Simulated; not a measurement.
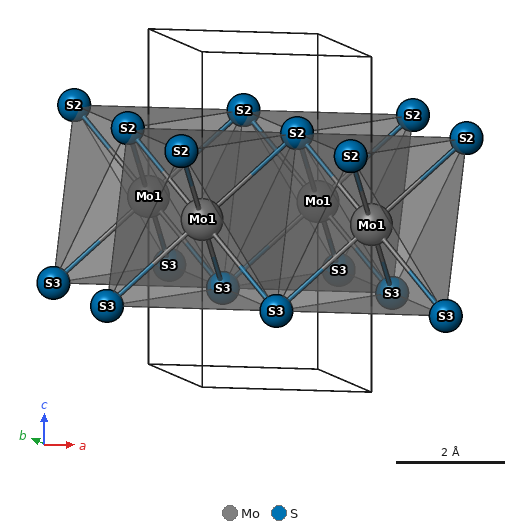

Figure 1. The structure as given in the input (polyhedral view of the cell of the calculation, seen slightly off an axis; polyhedra are completed across the faces of the cell; atoms are numbered from 1 in the order of the input). An atom can appear more than once, as a periodic image.

# MoS2: one change and its effect

System: MoS2 (3 atoms in the cell).
Method of the first run: Kohn-Sham DFT of a periodic cell, PBE, built-in PAW, no spin polarisation.

The structure derives from a Materials Project entry. Text and figures count atoms from 1; the logs count them from 0 in places.

## Input file, the first run
```yaml
crystal:
  lattice:
    - [3.2274645616, 0.0, 0.0]
    - [-1.6137322808, 2.7950663001, 0.0]
    - [0.0, 0.0, 6.31247342]
  atoms:
    - { symbol: Mo, position: [0.0, 0.0, 0.5] }
    - { symbol: S, position: [0.6666666667, 0.3333333333, 0.74468068] }
    - { symbol: S, position: [0.3333333333, 0.6666666667, 0.25531932] }
hamiltonian:
  xc: pbe
  pseudopotentials: { kind: paw }
kpoints:
  mp_grid: { grid: [9, 9, 4] }
scf:
  occupations: { method: fermi_dirac, width: 0.05 }
output:
  forces: true
  stress: true
  eigenvalues: true
  write_density: true
  write_potential: true
  elf: true
  volumetric_format: npy
relax:
  f_tol: 0.01
  max_steps: 40
  cell: { stress_tol: 0.05 }
```

Launched with:
```bash
dft run input.yaml --threads 2 --pin off --max-ram 5632MiB --backend cpu --events-out ev --progress --plain --runs-dir out
```

Hardware: 2 threads of Arm Neoverse V1, 24 GiB of memory available, shared host.

## Output, shortened to warnings, some set-up lines, iterations and results (the first run)
```
Basis set: ecut = 420 eV, 1137 PW (Γ), exchange–correlation on 48×48×90 points (8 copies of the dense FFT grid, shifted against one another)
Symmetry: 12 space group operations
k-points: 43 of 324
Initial density: superposition of atomic densities (neutral atoms: chi_scale 0, normalization atom), corrected by the library's trained network
[...]
SCF iter   1: F=—  HF=-6761.979080 eV  |F-HF|=—  |Δ(HF+E_count)|=         —  Δρ=6.04e-3  dr2=1.63e-2  ethr=1.77e-3  ⟨swp⟩=6.0  Hψ=4006  notcnv=0
SCF iter   2: F=—  HF=-6761.979353 eV  |F-HF|=—  |Δ(HF+E_count)|=   2.73e-4  Δρ=3.33e-3  dr2=1.25e-2  ethr=6.27e-5  ⟨swp⟩=2.1  Hψ=1724  notcnv=0
SCF iter   3: F=—  HF=-6761.976804 eV  |F-HF|=—  |Δ(HF+E_count)|=   2.55e-3  Δρ=4.04e-4  dr2=1.23e-4  ethr=4.83e-5  ⟨swp⟩=2.0  Hψ=989  notcnv=0
SCF iter   4: F=—  HF=-6761.976809 eV  |F-HF|=—  |Δ(HF+E_count)|=   5.33e-6  Δρ=1.31e-4  dr2=8.87e-6  ethr=4.75e-7  ⟨swp⟩=2.0  Hψ=1135  notcnv=0
SCF iter   5: F=—  HF=-6761.976713 eV  |F-HF|=—  |Δ(HF+E_count)|=   9.62e-5  Δρ=2.14e-5  dr2=1.62e-7  ethr=3.41e-8  ⟨swp⟩=2.0  Hψ=1037  notcnv=0
[... 75 lines ...]
SCF iter   3: F=—  HF=-6761.995031 eV  |F-HF|=—  |Δ(HF+E_count)|=   1.19e-9  Δρ=1.53e-6  dr2=3.16e-9  ethr=2.07e-11  ⟨swp⟩=2.0  Hψ=1294  notcnv=0
SCF iter   4: F=—  HF=-6761.995031 eV  |F-HF|=—  |Δ(HF+E_count)|=  6.21e-10  Δρ=4.66e-7  dr2=7.03e-11  ethr=1.22e-11  ⟨swp⟩=1.5  Hψ=770  notcnv=0
SCF iter   5: F=-6761.995031 eV  HF=-6761.995031 eV  |F-HF|=2.73e-12  |Δ(HF+E_count)|=  4.82e-11  Δρ=7.11e-8  dr2=4.28e-12  ethr=1.00e-12  ⟨swp⟩=7.4  Hψ=3828  notcnv=0
SCF 11 converged in 5 iterations: F = -6761.995031 eV  dr2 = 4.28e-12
relax step  11: F+E_penalty+E_count = -6761.99503114 eV  Δ(F+E_penalty+E_count) = -8.436e-5 eV  max|allowed force component| = 3.298e-3 eV/Å  Δτ_max = 0.0000 Å  P = +0.025 …
basis re-selected at this cell: Δ(F+E_penalty+E_count) = -8.436e-5 eV, ΔP = -0.002 GPa vs the last step (what re-selecting the basis moved, of the pressure what is left beyond the Pulay correction that the steps carried, after the strain that the cell walked since its last selection, with what the …
SCF converged after 5 iterations
Free energy (F): -6761.995031 eV
Harris-Foulkes:  -6761.995031 eV  (|F-HF|=2.73e-12)
Internal energy: -6761.987541 eV  (E = F + TS)
E sigma→0 (E₀):  -6761.991286 eV
Entropy (-TS):   -0.007490 eV (-2.497 meV/atom)
Fermi energy:    8.986994 eV
--- Per-component energies (eV) ---
  E_band       = -207.577744
  E_kinetic    = 654.038354
  E_local      = -2500.430607  (includes V_loc(G=0)·N_el)
  E_nonlocal   = 199.371856
  E_hartree    = 998.156045
  E_xc         = -377.445570
  E_vxc        = -403.559759  (∫ρ·V_xc dr)
  E_paw        = -4401.500240  (= ΣΔE_a)
  E_vpaw       = -153.309829  (= ΣTr[D̂ρ^β])
  E_aug_tail   = 0.000048  (compensation charges beyond the density's cutoff)
  E_ewald      = -1334.177426
  E_smearing   = -0.007490  (= −TS)
  E_closure    = -0.000000  (closes the sum)
  Σ components = -6761.995031   (vs F -6761.995031, Δ=0.00e0)
--- Forces (eV/Å), atoms counted from 1 ---
  atom   1  Mo     0.00000000     0.00000000     0.00000000
  atom   2  S     -0.00000000     0.00000000     0.00329811
  atom   3  S      0.00000000    -0.00000000    -0.00329811
  max |Σ_I F_I| component: 2.31e-18 eV/Å
--- Stress (GPa, compression-positive) ---
        0.022978       0.000000      -0.000000
        0.000000       0.022978      -0.000000
        0.000000      -0.000000       0.028506
  P = ⅓ Tr σ = 0.0248 GPa (0.248 kbar)
--- Relaxed structure (9 steps of the walk, 9 accepted, 2 SCFs on fresh bases) ---
  F+E_penalty+E_count = -6761.99503114 eV   max|allowed force component| = 3.298e-3 eV/Å   (the final SCF, on the basis selected at the relaxed cell)
  cell:  # Å, volume = 61.3248 Å³
    - [3.1923096272154314, -8.61687202427594e-34, -2.585061607282785e-32]
    - [-1.5961548136077157, 2.7646212339141947, 9.296561078194573e-18]
    - [1.685340755233515e-32, 2.0995671802412787e-17, 6.948568198048359]
  atoms:
    - { symbol: Mo, position: [7.703719777548943e-34, 0.0, 0.5] }
    - { symbol: S, position: [0.6666666666666666, 0.3333333333333333, 0.727892413874673] }
[...]
```

The second run used a changed input.

## The two runs side by side

```csv
quantity,the first run,the second run
outcome,converged,converged
free energy per atom (eV),−2253.9983,−2254.4185
"energy per atom, smearing taken to zero (eV)",−2253.9971,−2254.4171
gap on the mesh (eV),0.00,0.00
pressure (GPa),0.02,0.00
volume per atom (Å³),20.44,17.06
largest force (eV/Å),0.003,0.000
SCF iterations,63,49
irreducible k-points,43,43
wall time (shared host),16 s,12 s
```

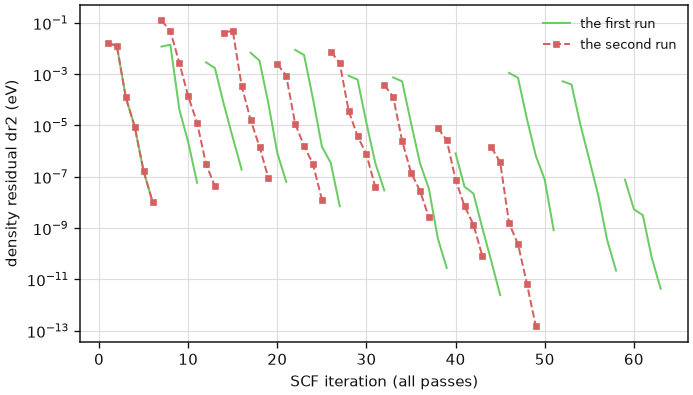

Figure 2. Convergence of the two runs: density residual dr2 against the SCF iteration. A break in a curve parts two SCF passes. The first run takes 63 iterations in all, and the second run takes 49.

What was changed in the input?

The change (lines with − go, lines with + come):
```diff
+  dispersion: d4
```

The total energies belong to different models, so their difference says nothing on which is more stable or more accurate. The volume per atom goes from 20.44 to 17.06 Å³. The SCF takes 49 iterations over all geometry steps against 63.

## Output, shortened to warnings, some set-up lines, iterations and results (the second run)
```
Basis set: ecut = 420 eV, 1137 PW (Γ), exchange–correlation on 48×48×90 points (8 copies of the dense FFT grid, shifted against one another)
Symmetry: 12 space group operations
k-points: 43 of 324
Initial density: superposition of atomic densities (neutral atoms: chi_scale 0, normalization atom), corrected by the library's trained network
[...]
SCF iter   1: F=—  HF=-6763.187551 eV  |F-HF|=—  |Δ(HF+E_count)|=         —  Δρ=6.04e-3  dr2=1.63e-2  ethr=1.77e-3  ⟨swp⟩=6.0  Hψ=4006  notcnv=0
SCF iter   2: F=—  HF=-6763.187824 eV  |F-HF|=—  |Δ(HF+E_count)|=   2.73e-4  Δρ=3.33e-3  dr2=1.25e-2  ethr=6.27e-5  ⟨swp⟩=2.1  Hψ=1724  notcnv=0
SCF iter   3: F=—  HF=-6763.185275 eV  |F-HF|=—  |Δ(HF+E_count)|=   2.55e-3  Δρ=4.04e-4  dr2=1.23e-4  ethr=4.83e-5  ⟨swp⟩=2.0  Hψ=989  notcnv=0
SCF iter   4: F=—  HF=-6763.185280 eV  |F-HF|=—  |Δ(HF+E_count)|=   5.33e-6  Δρ=1.31e-4  dr2=8.87e-6  ethr=4.75e-7  ⟨swp⟩=2.0  Hψ=1135  notcnv=0
SCF iter   5: F=—  HF=-6763.185184 eV  |F-HF|=—  |Δ(HF+E_count)|=   9.62e-5  Δρ=2.14e-5  dr2=1.62e-7  ethr=3.41e-8  ⟨swp⟩=2.0  Hψ=1037  notcnv=0
[... 55 lines ...]
SCF iter   4: F=—  HF=-6763.255407 eV  |F-HF|=—  |Δ(HF+E_count)|=   1.34e-9  Δρ=6.20e-7  dr2=2.34e-10  ethr=5.83e-12  ⟨swp⟩=2.6  Hψ=1216  notcnv=0
SCF iter   5: F=-6763.255407 eV  HF=-6763.255407 eV  |F-HF|=1.82e-12  |Δ(HF+E_count)|=  1.09e-11  Δρ=1.14e-7  dr2=6.67e-12  ethr=1.00e-12  ⟨swp⟩=1.0  Hψ=732  notcnv=0
SCF iter   6: F=-6763.255407 eV  HF=-6763.255407 eV  |F-HF|=2.73e-12  |Δ(HF+E_count)|=  9.09e-13  Δρ=2.12e-8  dr2=1.46e-13  ethr=1.00e-12  ⟨swp⟩=4.1  Hψ=3038  notcnv=0
SCF 8 converged in 6 iterations: F = -6763.255407 eV  dr2 = 1.46e-13
relax step   8: F+E_penalty+E_count = -6763.25540686 eV  Δ(F+E_penalty+E_count) = +6.146e-4 eV  max|allowed force component| = 1.560e-4 eV/Å  Δτ_max = 0.0000 Å  P = +0.001 …
basis re-selected at this cell: Δ(F+E_penalty+E_count) = +6.146e-4 eV, ΔP = +0.001 GPa vs the last step (what re-selecting the basis moved, of the pressure what is left beyond the Pulay correction that the steps carried, after the strain that the cell walked since its last selection, with what the …
SCF converged after 6 iterations
Free energy (F): -6763.255407 eV
Harris-Foulkes:  -6763.255407 eV  (|F-HF|=2.73e-12)
Internal energy: -6763.246917 eV  (E = F + TS)
E sigma→0 (E₀):  -6763.251162 eV
Entropy (-TS):   -0.008490 eV (-2.830 meV/atom)
Fermi energy:    11.890469 eV
--- Per-component energies (eV) ---
  E_band       = -135.649827
  E_kinetic    = 656.245531
  E_local      = -1743.838033  (includes V_loc(G=0)·N_el)
  E_nonlocal   = 199.629724
  E_hartree    = 655.347921
  E_xc         = -378.415314
  E_vxc        = -404.927250  (∫ρ·V_xc dr)
  E_paw        = -4401.616470  (= ΣΔE_a)
  E_vpaw       = -153.455682  (= ΣTr[D̂ρ^β])
  E_aug_tail   = 0.000048  (compensation charges beyond the density's cutoff)
  E_ewald      = -1749.264890
  E_disp       = -1.335434  (pairwise vdW)
  E_smearing   = -0.008490  (= −TS)
  E_closure    = 0.000000  (closes the sum)
  Σ components = -6763.255407   (vs F -6763.255407, Δ=0.00e0)
--- Forces (eV/Å), atoms counted from 1 ---
  atom   1  Mo     0.00000000    -0.00000000     0.00000000
  atom   2  S      0.00000000     0.00000000     0.00015598
  atom   3  S     -0.00000000    -0.00000000    -0.00015598
  max |Σ_I F_I| component: 4.63e-18 eV/Å
--- Stress (GPa, compression-positive) ---
        0.003181       0.000000       0.000000
        0.000000       0.003181      -0.000000
        0.000000      -0.000000      -0.002690
  P = ⅓ Tr σ = 0.0012 GPa (0.012 kbar)
--- Relaxed structure (7 steps of the walk, 7 accepted, 1 SCFs on fresh bases) ---
  F+E_penalty+E_count = -6763.25540686 eV   max|allowed force component| = 1.560e-4 eV/Å   (the final SCF, on the basis selected at the relaxed cell)
  cell:  # Å, volume = 51.1693 Å³
    - [3.177933162517589, 2.6894065419517512e-33, 7.108919420027656e-33]
    - [-1.5889665812587945, 2.752170850269253, -9.158336761193966e-18]
[...]
```
